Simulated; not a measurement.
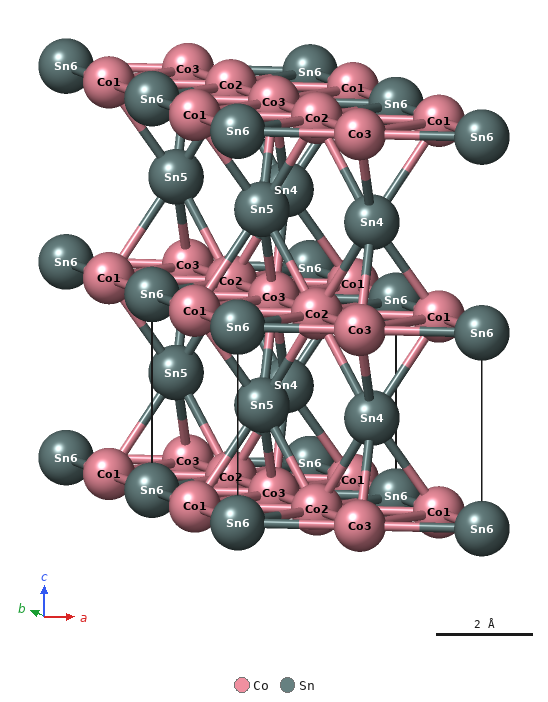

**Figure 1.** The structure (ball-and-stick view of the cell of the calculation, repeated 1 × 2 × 2, seen slightly off an axis; atoms are numbered from 1 in the order of the input). Near neighbours in the crystal (not all of them lie inside the picture): Co has 4 Co at 2.59 Å and 6 Sn at 2.56 to 2.59 Å; Sn has 6 Co at 2.56 to 2.59 Å.

# What a change does: single-point calculation on CoSn

System: CoSn (P6/mmm, 6 atoms in the cell).
Method of the first run: DFT, PBE, plane waves, PAW, no spin polarisation.

The structure derives from a Materials Project entry. Text and figures count atoms from 1; the logs count them from 0 in places.

## Input, the first run
```yaml
crystal:
  lattice:
    - [5.1884610905, 0.0, 0.0]
    - [-2.5942305452, 4.4933391109, 0.0]
    - [0.0, 0.0, 4.1439310444]
  atoms:
    - { symbol: Co, position: [0.0, 0.5, 0.0] }
    - { symbol: Co, position: [0.5, 0.5, 0.0] }
    - { symbol: Co, position: [0.5, 0.0, 0.0] }
    - { symbol: Sn, position: [0.6666666667, 0.3333333333, 0.5] }
    - { symbol: Sn, position: [0.3333333333, 0.6666666667, 0.5] }
    - { symbol: Sn, position: [0.0, 0.0, 0.0] }
basis:
  ecutwfc: 420
  xc_grid: 3
kpoints:
  mp_grid: { grid: [12, 12, 8] }
hamiltonian:
  xc: pbe
scf:
  occupations: { method: gaussian, width: 0.1 }
  eigensolver: { kind: davidson }
output:
  forces: true
  eigenvalues: true
  stress: true
```

Command:
```bash
dft run input.yaml --threads 2 --pin off --max-ram 5120MiB --backend cpu --events-out ev --progress --plain --runs-dir out
```

Hardware: 2 threads of Arm Neoverse V1, 24 GiB of memory available, shared host.

## Output, shortened to warnings, some set-up lines, iterations and results (the first run)
```
Basis set: ecut = 420 eV, 1867 PW (Γ), exchange–correlation on 108×108×90 points (27 copies of the dense FFT grid, shifted against one another)
Symmetry: 24 space group operations
k-points: 95 of 1152
Initial density: superposition of atomic densities (neutral atoms: chi_scale 0, normalization atom), corrected by the library's trained network
[...]
SCF iter   1: F=—  HF=-33451.469714 eV  |F-HF|=—  |Δ(HF+E_count)|=         —  Δρ=9.75e-3  dr2=9.48e-2  ethr=1.77e-3  ⟨swp⟩=6.8  Hψ=22980  notcnv=0
SCF iter   2: F=—  HF=-33451.499850 eV  |F-HF|=—  |Δ(HF+E_count)|=   3.01e-2  Δρ=2.36e-2  dr2=4.12e-1  ethr=1.02e-4  ⟨swp⟩=4.5  Hψ=14509  notcnv=0  defer=22
SCF iter   3: F=—  HF=-33451.461858 eV  |F-HF|=—  |Δ(HF+E_count)|=   3.80e-2  Δρ=7.74e-3  dr2=3.66e-2  ethr=1.02e-4  ⟨swp⟩=4.1  Hψ=13952  notcnv=0  defer=5
SCF iter   4: F=—  HF=-33451.457663 eV  |F-HF|=—  |Δ(HF+E_count)|=   4.20e-3  Δρ=8.97e-4  dr2=6.81e-4  ethr=1.40e-6  ⟨swp⟩=4.0  Hψ=21996  notcnv=0  defer=2
SCF iter   5: F=—  HF=-33451.457632 eV  |F-HF|=—  |Δ(HF+E_count)|=   3.05e-5  Δρ=1.39e-4  dr2=1.87e-5  ethr=7.32e-7  ⟨swp⟩=2.9  Hψ=9946  notcnv=0  defer=3
SCF iter   6: F=—  HF=-33451.457645 eV  |F-HF|=—  |Δ(HF+E_count)|=   1.30e-5  Δρ=4.99e-5  dr2=1.51e-6  ethr=2.01e-8  ⟨swp⟩=4.1  Hψ=15087  notcnv=0  defer=2
SCF iter   7: F=—  HF=-33451.457646 eV  |F-HF|=—  |Δ(HF+E_count)|=   5.58e-7  Δρ=3.37e-5  dr2=7.95e-7  ethr=1.62e-9  ⟨swp⟩=4.0  Hψ=13630  notcnv=0  defer=1
SCF iter   8: F=—  HF=-33451.457646 eV  |F-HF|=—  |Δ(HF+E_count)|=   1.82e-8  Δρ=1.54e-5  dr2=1.65e-7  ethr=8.55e-10  ⟨swp⟩=2.1  Hψ=9777  notcnv=0  defer=1
SCF iter   9: F=-33451.457646 eV  HF=-33451.457646 eV  |F-HF|=2.04e-9  |Δ(HF+E_count)|=   1.31e-8  Δρ=1.89e-6  dr2=2.15e-9  ethr=1.78e-10  ⟨swp⟩=2.9  Hψ=10005  notcnv=0  …
SCF 1 converged in 9 iterations: F = -33451.457646 eV  dr2 = 2.15e-9
  Residual-converged pass: ⟨swp⟩=3.8  Hψ=12870  notcnv=0  max |occ|·‖R‖ = 6.7e-6 eV (tolerance 6.7e-6 eV)  dr2=8.92e-10  dr2_onsite=4.96e-10  max |Δocc| = 1.3e-9
SCF converged after 9 iterations
Free energy (F): -33451.457646 eV
Harris-Foulkes:  -33451.457646 eV  (|F-HF|=2.04e-9)
Internal energy: -33451.446360 eV  (E = F + TS)
E sigma→0 (E₀):  -33451.452003 eV
Entropy (-TS):   -0.011286 eV (-1.881 meV/atom)
Fermi energy:    15.768746 eV
--- Per-component energies (eV) ---
  E_band       = -893.333434
  E_kinetic    = 1940.675494
  E_local      = -13099.042603  (includes V_loc(G=0)·N_el)
  E_nonlocal   = 1282.349564
  E_hartree    = 6228.880037
  E_xc         = -1627.555857
  E_vxc        = -908.784534  (∫ρ·V_xc dr)
  E_paw        = -16974.725544  (= ΣΔE_a)
  E_vpaw       = -2566.297690  (= ΣTr[D̂ρ^β])
  E_aug_tail   = 0.000261  (compensation charges beyond the density's cutoff)
  E_ewald      = -11202.027712
  E_smearing   = -0.011286  (= −TS)
  E_closure    = 0.000000  (closes the sum)
  Σ components = -33451.457646   (vs F -33451.457646, Δ=0.00e0)
--- Forces (eV/Å), atoms counted from 1 ---
  atom   1  Co     0.00000000     0.00000000     0.00000000
  atom   2  Co     0.00000000    -0.00000000    -0.00000000
  atom   3  Co    -0.00000000     0.00000000    -0.00000000
  atom   4  Sn     0.00000000    -0.00000000     0.00000000
  atom   5  Sn     0.00000000     0.00000000    -0.00000000
  atom   6  Sn    -0.00000000     0.00000000    -0.00000000
  max |Σ_I F_I| component: 4.63e-18 eV/Å
--- Stress (GPa, compression-positive) ---
        9.155016      -0.000000      -0.000000
       -0.000000       9.155016       0.000000
       -0.000000       0.000000       9.174839
  P = ⅓ Tr σ = 9.1616 GPa (91.616 kbar)
```

For the second run the input was changed thus:
```diff
-    - [5.1884610905, 0.0, 0.0]
-    - [-2.5942305452, 4.4933391109, 0.0]
-    - [0.0, 0.0, 4.1439310444]
+    - [5.2430804842, 0.0, 0.0]
+    - [-2.6215402421, 4.5406408934, 0.0]
+    - [0.0, 0.0, 4.187554577]
-  xc_grid: 3
+  ecutrho_ratio: 4
-  eigensolver: { kind: davidson }
+  algorithm: density_mixing
```

Predict how the results change.

With the same functional and potentials, the second run lies 21.1 meV per atom lower (other lines of the input change too). The pressure goes from 9.16 to 4.17 GPa. The volume per atom goes from 16.10 to 16.62 Å³. The SCF takes 8 iterations against 9. The plane waves at Γ go from 1867 to 1939. On the same kind of shared host the second run took about 0.67 times as long.

## Output, shortened to warnings, some set-up lines, iterations and results (the second run)
```
Basis set: ecut = 420 eV, 1939 PW (Γ), exchange–correlation on 72×72×60 points (8 copies of the dense FFT grid, shifted against one another)
Symmetry: 24 space group operations
k-points: 95 of 1152
Initial density: superposition of atomic densities (neutral atoms: chi_scale 0, normalization atom), corrected by the library's trained network
[...]
SCF iter   1: F=—  HF=-33451.597702 eV  |F-HF|=—  |Δ(HF+E_count)|=         —  Δρ=1.03e-2  dr2=1.04e-1  ethr=1.77e-3  ⟨swp⟩=6.9  Hψ=20879  notcnv=0  defer=34
SCF iter   2: F=—  HF=-33451.637245 eV  |F-HF|=—  |Δ(HF+E_count)|=   3.95e-2  Δρ=2.63e-2  dr2=5.26e-1  ethr=1.12e-4  ⟨swp⟩=2.0  Hψ=8443  notcnv=0  defer=251
SCF iter   3: F=—  HF=-33451.588121 eV  |F-HF|=—  |Δ(HF+E_count)|=   4.91e-2  Δρ=6.99e-3  dr2=3.16e-2  ethr=1.12e-4  ⟨swp⟩=2.1  Hψ=9398  notcnv=0  defer=251
SCF iter   4: F=—  HF=-33451.584421 eV  |F-HF|=—  |Δ(HF+E_count)|=   3.70e-3  Δρ=5.17e-4  dr2=2.59e-4  ethr=3.39e-5  ⟨swp⟩=2.0  Hψ=7047  notcnv=0  defer=68
SCF iter   5: F=—  HF=-33451.584433 eV  |F-HF|=—  |Δ(HF+E_count)|=   1.23e-5  Δρ=9.39e-5  dr2=9.01e-6  ethr=2.79e-7  ⟨swp⟩=2.0  Hψ=7524  notcnv=0  defer=66
SCF iter   6: F=—  HF=-33451.584430 eV  |F-HF|=—  |Δ(HF+E_count)|=   3.28e-6  Δρ=5.20e-5  dr2=2.09e-6  ethr=9.69e-9  ⟨swp⟩=2.0  Hψ=8306  notcnv=0  defer=62
SCF iter   7: F=—  HF=-33451.584431 eV  |F-HF|=—  |Δ(HF+E_count)|=   5.07e-7  Δρ=4.78e-5  dr2=1.56e-6  ethr=2.25e-9  ⟨swp⟩=2.0  Hψ=7630  notcnv=0  defer=62
SCF iter   8: F=-33451.584430 eV  HF=-33451.584430 eV  |F-HF|=2.42e-8  |Δ(HF+E_count)|=   7.20e-8  Δρ=6.46e-6  dr2=3.22e-8  ethr=1.08e-10  ⟨swp⟩=8.8  Hψ=25330  notcnv=0
SCF 1 converged in 8 iterations: F = -33451.584430 eV  dr2 = 3.22e-8
SCF converged after 8 iterations
Free energy (F): -33451.584430 eV
Harris-Foulkes:  -33451.584430 eV  (|F-HF|=2.42e-8)
Internal energy: -33451.572607 eV  (E = F + TS)
E sigma→0 (E₀):  -33451.578519 eV
Entropy (-TS):   -0.011823 eV (-1.970 meV/atom)
Fermi energy:    15.166372 eV
--- Per-component energies (eV) ---
  E_band       = -945.164071
  E_kinetic    = 1935.689457
  E_local      = -13277.137159  (includes V_loc(G=0)·N_el)
  E_nonlocal   = 1282.197619
  E_hartree    = 6292.615639
  E_xc         = -1625.632861
  E_vxc        = -906.152005  (∫ρ·V_xc dr)
  E_paw        = -16973.974081  (= ΣΔE_a)
  E_vpaw       = -2564.968354  (= ΣTr[D̂ρ^β])
  E_aug_tail   = 0.000214  (compensation charges beyond the density's cutoff)
  E_ewald      = -11085.331437
  E_smearing   = -0.011823  (= −TS)
  E_closure    = -0.000000  (closes the sum)
  Σ components = -33451.584430   (vs F -33451.584430, Δ=0.00e0)
--- Forces (eV/Å), atoms counted from 1 ---
  atom   1  Co     0.00000000     0.00000000     0.00000000
  atom   2  Co    -0.00000000     0.00000000     0.00000000
  atom   3  Co     0.00000000     0.00000000     0.00000000
  atom   4  Sn     0.00000000     0.00000000     0.00000000
  atom   5  Sn     0.00000000    -0.00000000     0.00000000
  atom   6  Sn    -0.00000000     0.00000000     0.00000000
  max |Σ_I F_I| component: 9.25e-18 eV/Å
--- Stress (GPa, compression-positive) ---
        4.158221       0.000000       0.000000
        0.000000       4.158221       0.000000
        0.000000       0.000000       4.186601
  P = ⅓ Tr σ = 4.1677 GPa (41.677 kbar)
```

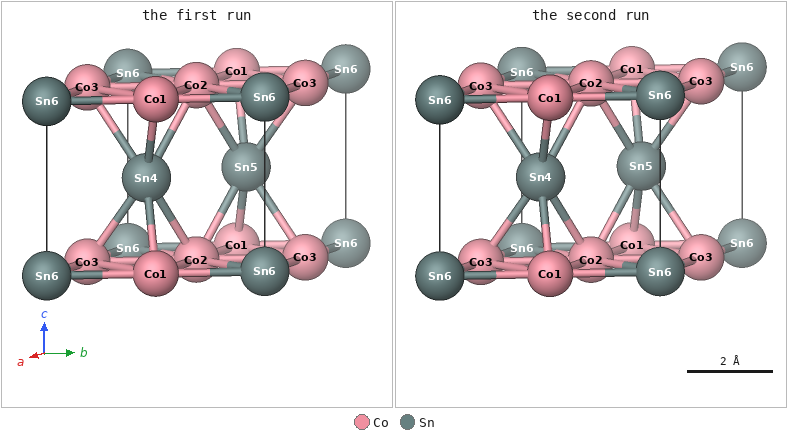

**Figure 2.** The two input geometries at one scale (ball-and-stick view of the cell of the calculation, seen slightly off an axis). No atom moves by more than 0.005 Å relative to the cell. The drawn cell changes as follows: a = b 5.188 → 5.243 Å (+1.1 %), c 4.144 → 4.188 Å (+1.1 %); the volume changes by +3.2 %. Among the contacts that change: Co1–Sn6 2.594 → 2.622 Å, Co1–Co2 2.594 → 2.622 Å, Co1–Sn4 2.557 → 2.584 Å.

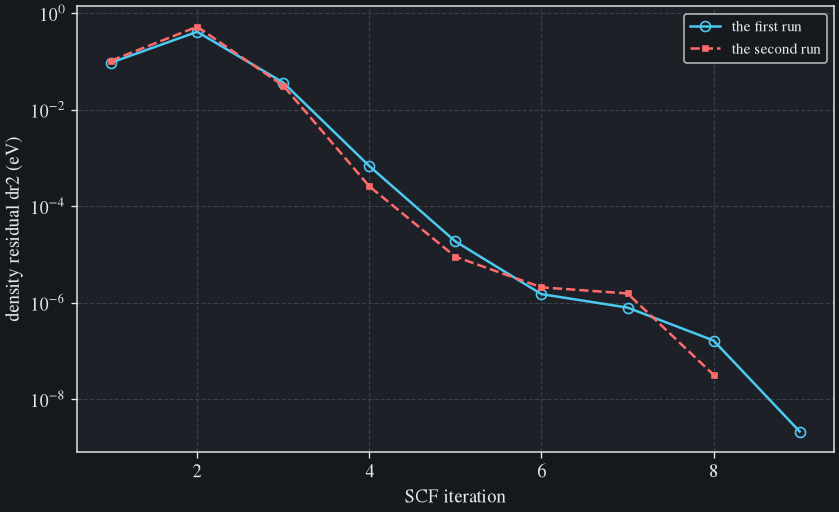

**Figure 3.** Convergence of the two runs: density residual dr2 against the SCF iteration. The first run takes 9 iterations in all, and the second run takes 8.

## The two runs side by side

| quantity | the first run | the second run |
| --- | --- | --- |
| outcome | converged | converged |
| free energy per atom (eV) | −5575.2429 | −5575.2641 |
| energy per atom, smearing taken to zero (eV) | −5575.2420 | −5575.2631 |
| gap on the mesh (eV) | 0.00 | 0.00 |
| pressure (GPa) | 9.16 | 4.17 |
| volume per atom (Å³) | 16.10 | 16.62 |
| largest force (eV/Å) | 0.000 | 0.000 |
| SCF iterations | 9 | 8 |
| irreducible k-points | 95 | 95 |
| plane waves at Γ | 1867 | 1939 |
| wall time (shared host) | 28 s | 19 s |

For both runs: The run has no spin polarisation, so a magnetic state may lie lower. For the first run: The cell is under a pressure of 9.2 GPa at this level, so it is not at its volume of zero pressure.
